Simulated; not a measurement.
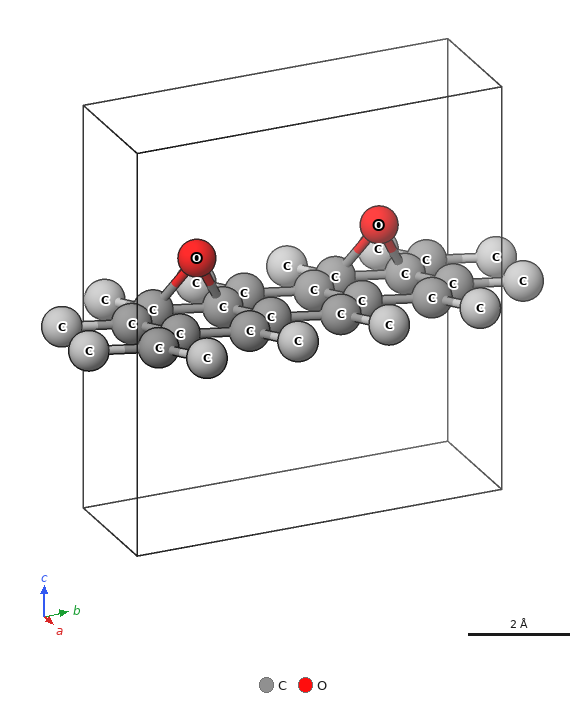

Figure 1. The structure as given in the input (ball-and-stick view of the 1 × 2 repeat of the cell, with the vacuum cut short, seen slightly off an axis; neighbours outside the cell are drawn fainter). An atom can appear more than once, as a periodic image. Near neighbours in the periodic cell (some may lie outside the picture): C has 3 C at 1.42 Å; C has 3 C at 1.42 Å and 1 O at 1.61 Å; O has 2 C at 1.61 Å.

## Run report: C₈O, geometry relaxation (part 1 of 4)

- system: C₈O (slab, 9 atoms in the cell)
- method: DFT PBE+D3(BJ), scalar-relativistic, plane waves, PAW, PAW set soft_1, spin-polarised

The structure derives from an entry of the Crystallography Open Database. The input holds or restrains some coordinates. Figures and captions count atoms from 1; the log counts them from 0 in places.

The program's output:
```
Warning: the atoms were moved onto the symmetric positions of the space group found under crystal.symmetry.tolerance 1.0e-5 (fractional; no operation is sought that the atoms, as they stand in a round, miss by more than twice it, and no atom is moved by as much as it), and the run uses the moved positions. Before a round's move an operation carried an atom to 3.32e-5 Å from where it should land, the largest such distance. Atom 0 (counting from 0) moved farthest, by 1.66e-5 Å; the longest move in fractions of the cell, of whichever atom, is 0.10 of the tolerance, in 1 round. To run the atoms as typed, lower crystal.symmetry.tolerance until the operations that they miss are no longer found, or set crystal.symmetry.detect: false (a key that needs symmetry detection or time reversal refuses this as the deck is read). The positions used, in the order of the run's atom list: position: [0.3333333333499999, 0.1666666667, 0.2580650343]; position: [0.33333333335000004, 0.6666666667, 0.2580650343]; position: [0.8333333333499999, 0.1666666667, 0.2580650343]; position: [0.8333333333499999, 0.6666666667, 0.2580650343]; position: [0.16666666665000002, 0.3333333333, 0.2580650343]; position: [0.16666666665000002, 0.8333333333, 0.2580650343]; position: [0.6666666666500001, 0.3333333333, 0.2580650343]; position: [0.66666666665, 0.8333333333, 0.2580650343]; position: [0.4166666667, 0.5, 0.3345274247]; The lattice was moved too: crystal.lattice keeps the space group found at crystal.symmetry.tolerance 1.0e-5 only nearly: the operation that it misses by the most changes a squared length by the fraction 4.06e-11. The run uses the lattice that is a stretch of the typed one, with no rotation, onto the one that keeps every operation to a double's rounding (on a very oblique basis the stretch itself rounds by more); the deck's lattice vector that moved farthest moved by 5.00e-11 Å. To run the lattice as typed, set crystal.symmetry.detect: false, as for the atoms. crystal.lattice made exact, in Å and degrees: [[4.9313048858, 5.000008206631319e-11, 0.0], [-2.4656524429433015, 4.270635304924999, 0.0], [0.0, 0.0, 15.5000331949]]. Pasted over the deck's crystal.lattice, beside positions in fractional coordinates, it runs the same cell (given as lengths and angles, that cell in the form's own orientation, a rigid turn of the misfit's size from the one run here, for which a checkpoint.post_process_only pass over this run's state can be refused: where this run relaxes nothing, give such a pass this deck's own crystal.lattice, as typed; behind a relaxation, as crystal.lattice, the state's own cell, identity.cell in its checkpoint.json), and a matrix so pasted ends this notice, except on a very skew basis of the lattice, where the rounding of the pasted numbers themselves can read as a misfit: the cell is then moved again, and that move is told again. The lattice as run is in this notice's lattice.as_run_ang field (Run.prep()["deck_notices"] in Python, the deck_notice line of an events file, deck_notices of dft run --dry-run=json, or deck_notices in record.json in the deck's checkpoint.write directory).
Engine: dft, x86_64-unknown-linux-gnu
Pseudopotentials: kind: paw
Pseudopotential: C, paw, valence charge 4, recommended cutoff 420 eV (normal), [file]
Pseudopotential: O, paw, valence charge 6, recommended cutoff 420 eV (normal), [file]
Functional definition: PBE
  parameter kappa = 0.804
  parameter beta = 0.06672455060314922
  exchange = pbe_x(kappa = kappa, mu = beta*pi^2/3)
  correlation = pbe_c(beta = beta)
Crystal: 9 atoms, lattice volume = 326.428 Å³
Basis set: ecut = 420 eV, 6429 PW (Γ), exchange–correlation on 72×72×216 points (8 copies of the dense FFT grid, shifted against one another)
Bands: 29, of which v1, the nominal top of the filled ones, is band 19 counted from 1 (18 counted from 0)
Symmetry: 2 space group operations
k-points: 13 of 36 (time reversal used)
Non-local potential: C, projectors of the file, l = 0: 2, l = 1: 2, l = 2: 1
Non-local potential: O, projectors of the file, l = 0: 2, l = 1: 2, l = 2: 1
PAW form: soft (Blöchl's): semilocal exchange-correlation on the pseudo side does not see the compensation charge
PAW one-centre angular grid: C, 110 points (default); XC on 64 Gauss nodes
PAW one-centre angular grid: O, 110 points (default); XC on 64 Gauss nodes
Initial density: superposition of atomic densities (neutral atoms: chi_scale 0, normalization atom)
Starting moments: Σ|m| = 2 μB on 1 of 9 sites
Initial wavefunctions: pseudopotential atomic-orbital guess
Functional: x = pbe(κ = 0.804, μ = 0.2195149727645171), c = pbe(β = 0.06672455060314922)
SCF iter   1: F=—  HF=-2571.542855 eV  |F-HF|=—  |Δ(HF+E_count)|=         —  Δρ=4.18e-2 (↑3.65e-2 ↓4.18e-2)  dr2=1.08e1  dr2_m=1.61e0  M=0.547 μB ∫|m|=0.854 μB  β_m=0.30  ethr=3.10e-3  p=-0.000 e·Å  D=-2.46e-8 V/Å  ΔV_dip=0.00 eV  dr2_dipole=4.20e-3  V_vac-E_F(+/−)=7.81/7.81 eV  ⟨swp⟩=8.5  Hψ=4437  notcnv=0  defer=23
efield: sawtooth ramp at fractional position 0.7763 (placed from the atoms, in the widest stretch of the axis that holds none; the zero of the levels goes with the place), width 0.0400; the density the first Hamiltonian is built on has a dipole p = -0.000 e·Å; the dipole correction subtracts the counter field D = -2.46e-8 V/Å, which shifts the + side's vacuum level by +0.00 eV against the − side's; the planar-averaged density in the ramp window peaks in size at 8.7e-7 e/Å³
preconditioner: auto → LDOS  [metal: Δε(μ)=0.034 eV  Ē_g=15.714 eV  σ=0.100 eV  W_gap=0.19  n_scr=38 (ndim 8)  ℏωp=12.5 eV  f_vac=0.704  D(μ)=3.05/eV (n_scr^D=6)]
spin=Collinear: LDOS preconditioning applied to the charge; magnetization (m = ρ↑ − ρ↓) channel mixes plain (no charge-response kernel on spin).
SCF iter   2: F=—  HF=-2569.531859 eV  |F-HF|=—  |Δ(HF+E_count)|=    2.01e0  Δρ=3.19e-2 (↑2.66e-2 ↓3.19e-2)  dr2=5.08e0  dr2_m=1.18e0  M=0.263 μB ∫|m|=0.610 μB  β_m=0.30  ethr=3.10e-3  p=-0.045 e·Å  D=-2.49e-2 V/Å  ΔV_dip=0.39 eV  dr2_dipole=5.17e-3  V_vac-E_F(+/−)=7.08/6.69 eV  ⟨swp⟩=2.1  Hψ=1498  notcnv=0  defer=126  κ⁻¹=1.0e0(r=1)
SCF iter   3: F=—  HF=-2567.723120 eV  |F-HF|=—  |Δ(HF+E_count)|=    1.81e0  Δρ=1.74e-2 (↑1.65e-2 ↓1.74e-2)  dr2=1.30e-1  dr2_m=7.96e-1  M=0.088 μB ∫|m|=0.486 μB  β_m=0.30  ethr=3.10e-3  p=-0.141 e·Å  D=-7.83e-2 V/Å  ΔV_dip=1.21 eV  dr2_dipole=1.68e-4  V_vac-E_F(+/−)=5.45/4.24 eV  ⟨swp⟩=4.9  Hψ=2344  notcnv=0  defer=89  κ⁻¹=4.3e-3(r=2)
SCF iter   4: F=—  HF=-2567.961818 eV  |F-HF|=—  |Δ(HF+E_count)|=   2.39e-1  Δρ=1.39e-2 (↑1.26e-2 ↓1.39e-2)  dr2=4.87e-2  dr2_m=5.02e-1  M=0.028 μB ∫|m|=0.406 μB  β_m=0.30  ethr=3.41e-4  p=-0.139 e·Å  D=-7.69e-2 V/Å  ΔV_dip=1.19 eV  dr2_dipole=5.80e-4  V_vac-E_F(+/−)=5.29/4.09 eV  ⟨swp⟩=2.6  Hψ=1239  notcnv=0  defer=78  κ⁻¹=3.0e-3(r=3)
SCF iter   5: F=—  HF=-2568.112376 eV  |F-HF|=—  |Δ(HF+E_count)|=   1.51e-1  Δρ=1.08e-2 (↑9.42e-3 ↓1.08e-2)  dr2=1.29e-2  dr2_m=3.06e-1  M=0.011 μB ∫|m|=0.335 μB  β_m=0.30  ethr=1.28e-4  p=-0.138 e·Å  D=-7.65e-2 V/Å  ΔV_dip=1.19 eV  dr2_dipole=5.09e-4  V_vac-E_F(+/−)=5.16/3.98 eV  ⟨swp⟩=3.2  Hψ=1350  notcnv=0  defer=78  κ⁻¹=1.6e-4(r=4)
SCF iter   6: F=—  HF=-2568.173698 eV  |F-HF|=—  |Δ(HF+E_count)|=   6.13e-2  Δρ=8.18e-3 (↑7.65e-3 ↓8.18e-3)  dr2=3.53e-3  dr2_m=1.87e-1  M=0.005 μB ∫|m|=0.274 μB  β_m=0.30  ethr=3.40e-5  p=-0.144 e·Å  D=-7.96e-2 V/Å  ΔV_dip=1.23 eV  dr2_dipole=9.72e-5  V_vac-E_F(+/−)=5.10/3.87 eV  ⟨swp⟩=2.4  Hψ=1450  notcnv=0  defer=78  κ⁻¹=5.6e-5(r=5)
SCF iter   7: F=—  HF=-2568.208508 eV  |F-HF|=—  |Δ(HF+E_count)|=   3.48e-2  Δρ=6.47e-3 (↑5.92e-3 ↓6.47e-3)  dr2=1.84e-3  dr2_m=1.15e-1  M=0.003 μB ∫|m|=0.224 μB  β_m=0.30  ethr=9.29e-6  p=-0.143 e·Å  D=-7.93e-2 V/Å  ΔV_dip=1.23 eV  dr2_dipole=1.01e-4  V_vac-E_F(+/−)=5.13/3.91 eV  ⟨swp⟩=2.1  Hψ=1261  notcnv=0  defer=78
Mixer restart at iter 7: flushing history
spin-set hold released at iteration 7 (site moments contracting): the magnetisation degrees of freedom join the quasi-Newton model from the next iteration; the mixer history was flushed
SCF iter   8: F=—  HF=-2568.229694 eV  |F-HF|=—  |Δ(HF+E_count)|=   2.12e-2  Δρ=5.02e-3 (↑4.71e-3 ↓5.02e-3)  dr2=6.75e-4  dr2_m=7.07e-2  M=0.002 μB ∫|m|=0.183 μB  β_m=0.60  ethr=4.85e-6  p=-0.145 e·Å  D=-8.04e-2 V/Å  ΔV_dip=1.25 eV  dr2_dipole=2.94e-5  V_vac-E_F(+/−)=5.14/3.90 eV  ⟨swp⟩=2.1  Hψ=1218  notcnv=0  defer=78
density mixer auto → msr1: a metal under ldos (density of states about μ 0.43 of a free-electron gas's, 38 screened modes)
SCF iter   9: F=—  HF=-2568.264163 eV  |F-HF|=—  |Δ(HF+E_count)|=   3.45e-2  Δρ=6.69e-4 (↑6.00e-4 ↓6.69e-4)  dr2=1.34e-4  dr2_m=1.19e-3  M=0.000 μB ∫|m|=0.035 μB  β_m=0.77  ethr=1.78e-6  p=-0.146 e·Å  D=-8.11e-2 V/Å  ΔV_dip=1.26 eV  dr2_dipole=1.32e-5  V_vac-E_F(+/−)=5.16/3.90 eV  ⟨swp⟩=3.6  Hψ=1818  notcnv=0  defer=78
SCF iter  10: F=—  HF=-2568.265069 eV  |F-HF|=—  |Δ(HF+E_count)|=   9.05e-4  Δρ=1.83e-4 (↑1.83e-4 ↓1.20e-4)  dr2=2.01e-4  dr2_m=5.32e-5  M=-0.000 μB ∫|m|=0.009 μB  β_m=0.76  ethr=3.53e-7  p=-0.150 e·Å  D=-8.30e-2 V/Å  ΔV_dip=1.29 eV  dr2_dipole=2.20e-5  V_vac-E_F(+/−)=5.17/3.88 eV  ⟨swp⟩=3.5  Hψ=1783  notcnv=0  defer=79
SCF iter  11: F=—  HF=-2568.265095 eV  |F-HF|=—  |Δ(HF+E_count)|=   2.63e-5  Δρ=8.42e-5 (↑4.34e-5 ↓8.42e-5)  dr2=4.58e-5  dr2_m=8.26e-6  M=-0.000 μB ∫|m|=0.004 μB  β_m=0.73  ethr=3.53e-7  p=-0.147 e·Å  D=-8.15e-2 V/Å  ΔV_dip=1.26 eV  dr2_dipole=4.01e-6  V_vac-E_F(+/−)=5.16/3.90 eV  ⟨swp⟩=2.5  Hψ=1401  notcnv=0  defer=79
SCF iter  12: F=—  HF=-2568.265098 eV  |F-HF|=—  |Δ(HF+E_count)|=   2.92e-6  Δρ=2.45e-5 (↑2.45e-5 ↓2.25e-5)  dr2=5.02e-6  dr2_m=1.17e-6  M=-0.000 μB ∫|m|=0.002 μB  β_m=0.66  ethr=4.11e-8  p=-0.147 e·Å  D=-8.17e-2 V/Å  ΔV_dip=1.27 eV  dr2_dipole=5.18e-7  V_vac-E_F(+/−)=5.16/3.90 eV  ⟨swp⟩=27.7  Hψ=8385  notcnv=0
SCF iter  13: F=—  HF=-2568.265099 eV  |F-HF|=—  |Δ(HF+E_count)|=   5.62e-7  Δρ=8.77e-6 (↑6.96e-6 ↓8.77e-6)  dr2=1.43e-7  dr2_m=1.71e-7  M=-0.000 μB ∫|m|=0.001 μB  β_m=0.78  ethr=1.32e-8  p=-0.148 e·Å  D=-8.19e-2 V/Å  ΔV_dip=1.27 eV  dr2_dipole=9.97e-9  V_vac-E_F(+/−)=5.16/3.90 eV  ⟨swp⟩=16.2  Hψ=6461  notcnv=0
SCF iter  14: F=—  HF=-2568.265099 eV  |F-HF|=—  |Δ(HF+E_count)|=   2.32e-7  Δρ=1.98e-6 (↑1.69e-6 ↓1.98e-6)  dr2=1.15e-8  dr2_m=8.47e-9  M=0.000 μB ∫|m|=0.000 μB  β_m=0.79  ethr=3.76e-10  p=-0.148 e·Å  D=-8.19e-2 V/Å  ΔV_dip=1.27 eV  dr2_dipole=2.70e-11  V_vac-E_F(+/−)=5.16/3.90 eV  ⟨swp⟩=13.5  Hψ=5712  notcnv=0
SCF iter  15: F=-2568.265099 eV  HF=-2568.265099 eV  |F-HF|=1.82e-12  |Δ(HF+E_count)|=   2.25e-8  Δρ=7.17e-7 (↑7.17e-7 ↓3.71e-7)  dr2=1.74e-9  dr2_m=7.10e-10  M=0.000 μB ∫|m|=0.000 μB  ethr=3.03e-11  p=-0.148 e·Å  D=-8.19e-2 V/Å  ΔV_dip=1.27 eV  dr2_dipole=7.16e-12  V_vac-E_F(+/−)=5.16/3.90 eV  ⟨swp⟩=11.7  Hψ=5136  notcnv=0
WARN: the starting moments were not kept: the SCF closed with an absolute magnetisation of 4.0e-5 μB, where they sum to 2 μB in size (1 site). That is at most 0.1 of that sum. Measured as dr2_m measures the in/out step, that magnetisation stands 2.2e-10 eV from none, at or under the dr2_threshold of 1.6e-5 eV: it is no larger than a step whose dr2_m would equal this threshold. The system may hold no moment; this SCF shows only that its start led to no more than that. To try another start: raise the starting moments (crystal.atoms[].spin, magnetization.per_species, magnetization.initial_magnetization, or on a non-collinear deck that types none of these the spinor_matrix: blocks that start its atoms; where the total moment is fixed, keep their sum and leave initial_magnetization as it is; typed ones take the place of any that the run laid by itself, positive ones on a crystal's lanthanoids without a Hubbard term where scf.initial_density.shell_occupations: [] is typed) or, if the notice of its spin-set hold's release reads "site moments contracting" or "site moments show no strong build", lengthen the hold (scf.mixing.spin_hold: { on: { confirm: 4 } }). Each may lead to a state that holds a moment. A second SCF, from the converged charge density, with the starting moments and any scf.initial_density.shell_occupations laid on it anew, would have followed, and was not run: the deck does not ask for one (magnetization.retry_lost_moments is false, the default). To let it run, set magnetization.retry_lost_moments: true and run the deck again, where that key's refused combinations let it; where memory then withholds it, that run's warning says so.
SCF 1 converged in 15 iterations: F = -2568.265099 eV  dr2 = 1.74e-9
  greatest PAW one-centre occupation: 0.897 electrons in one spin orbital (limit 2), on the O atom at site 8 (counted from 0), in its partial waves of l = 0
relax step   1: F+E_penalty+E_count = -2568.26509884 eV  Δ(F+E_penalty+E_count) = +0.000e0 eV  max|allowed force component| = 6.997e0 eV/Å  Δτ_max = 0.0000 Å  (15 SCF iters, dr2 threshold 1.56e-5 eV, accepted)
Initial density: handed on by an earlier stage of this run
Starting moments: Σ|m| = 2 μB on 1 of 9 sites; this step starts from the density that it was given
Initial wavefunctions: those handed on with the density
iter 1 solved again at ethr=2.71e-4 eV; its pass at ethr=3.10e-3 eV (dr2=1.03e-1 eV) is discarded
```

Timing: the PBE+D3(BJ) relaxation behind this (9 atoms in its input) took 6.3 min of wall time on one thread of AMD EPYC 7R43 (Zen 3), with a peak memory of 0.86 GiB. The host was shared, and the program was a development build.
